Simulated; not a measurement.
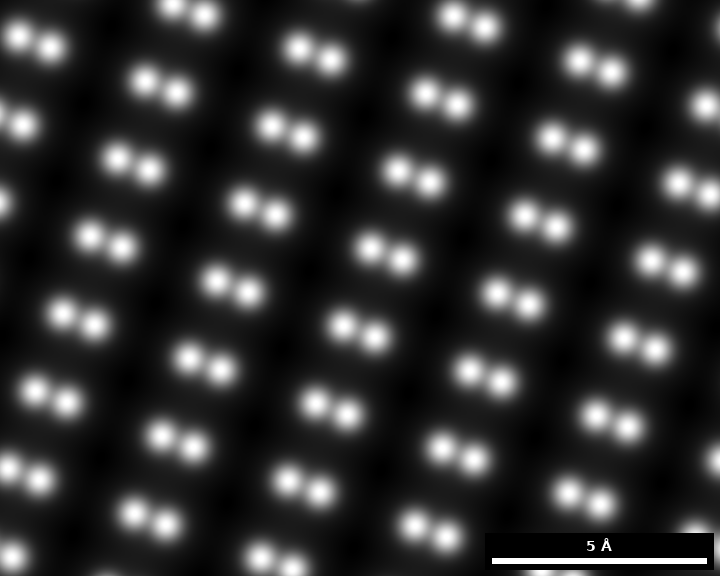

Dark-field STEM-like image of Si (Fd-3m, No. 227). Simulated incoherent Z contrast: every atom adds Z^1.8 spread by a probe of 0.52 Å full width; channelling and multiple scattering are left out. The probe carries 25 % of its weight in a tail 2.5 times as wide. The display is stretched by a gamma of 0.65; percentages refer to the linear signal. Structure: the end point of a relaxation with DFT PBEsol, scalar-relativistic, plane waves, PAW.

```
Si
1.0
     5.43383    0.00000    0.00000
     0.00000    5.43383    0.00000
     0.00000    0.00000    5.43383
Si
8
Direct
  0.25000 0.75000 0.25000
  0.00000 0.00000 0.50000
  0.25000 0.25000 0.75000
  0.00000 0.50000 0.00000
  0.75000 0.75000 0.75000
  0.50000 0.00000 0.00000
  0.75000 0.25000 0.25000
  0.50000 0.50000 0.50000
```

Which beam direction gives this image, [001], [111], [211] or [210]? (Directions equivalent by symmetry count as one.)

[211]. The projected cells are 1.92 × 1.92 Å, 90° for [001]; 2.22 × 2.22 Å, 120° for [111]; 1.92 × 3.14 Å, 90° for [211]; 1.22 × 1.49 Å, 114° for [210], and the image repeats as the [211] one does.

Run time: the PBEsol cell relaxation behind this (2 atoms in its input) took 2.8 s of wall time on one thread (processor not recorded). The program was a development build.
